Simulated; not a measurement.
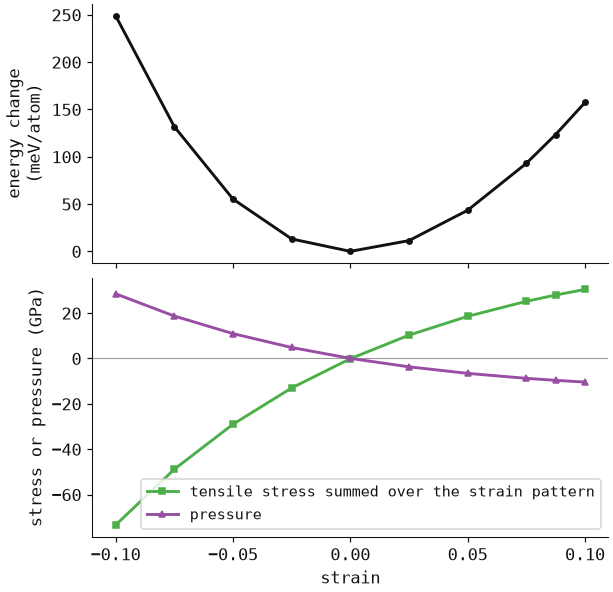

Caption: Energy change, tensile stress summed over the strain pattern and pressure against strain for CaF₂, space group P4/mmm (No. 123).

The energy rises on both sides of the starting structure, which is therefore the lowest of these points. The energy change is 249 meV/atom at strain −0.1000 and 157 meV/atom at 0.1000; the lowest computed point is at strain 0.0000 (0 meV/atom). The tensile stress summed over the strain pattern rises from −73 GPa at strain −0.1000 to 30 GPa at 0.1000, and changes sign near 0.000. The pressure falls from 28.5 GPa at strain −0.1000 to −10.4 GPa at 0.1000, and changes sign near 0.000. The slope of tensile stress is 461 GPa.

Method: homogeneous strain of a crystal along one Voigt pattern with engineering shear, fractional coordinates fixed, by plane-wave density functional theory with PAW datasets, free energies less that of the undisturbed cell, pressure positive in compression; scalar-relativistic. Level: r2SCAN, no spin polarisation.

wave cutoff 500 eV; k mesh 6×6×8; occupations Gaussian; smearing width 0.05 eV; k shift (0, 0, 0) (mesh steps); start relaxed; strain pattern (1, 1, 0, 0, 0, 0) (xx yy zz yz xz xy with engineering shear).

Starting cell:
```yaml
crystal:
  lattice:
    - [3.69709, 0.00000, 0.00000]
    - [0.00000, 3.69709, 0.00000]
    - [0.00000, 0.00000, 2.97937]
  atoms:
    - { symbol: Ca, position: [0.00000, 0.00000, 0.50000] }
    - { symbol: F, position: [0.00000, 0.50000, 0.00000] }
    - { symbol: F, position: [0.50000, 0.00000, 0.00000] }
```

Time and hardware: 10 of the runs behind this (r2SCAN single point; inputs of 3 atoms) needed 5.3 to 11 s of wall time each (median 7.6 s), on one thread of Intel Xeon at 2.5 GHz (Skylake/Cascade Lake). Launch command: `dft run input.yaml --threads 1 --pin off --max-ram 2560MiB --backend cpu --events-out ev --progress --plain --runs-dir out`. The hosts were shared, so the times are rough. The program was a development build.
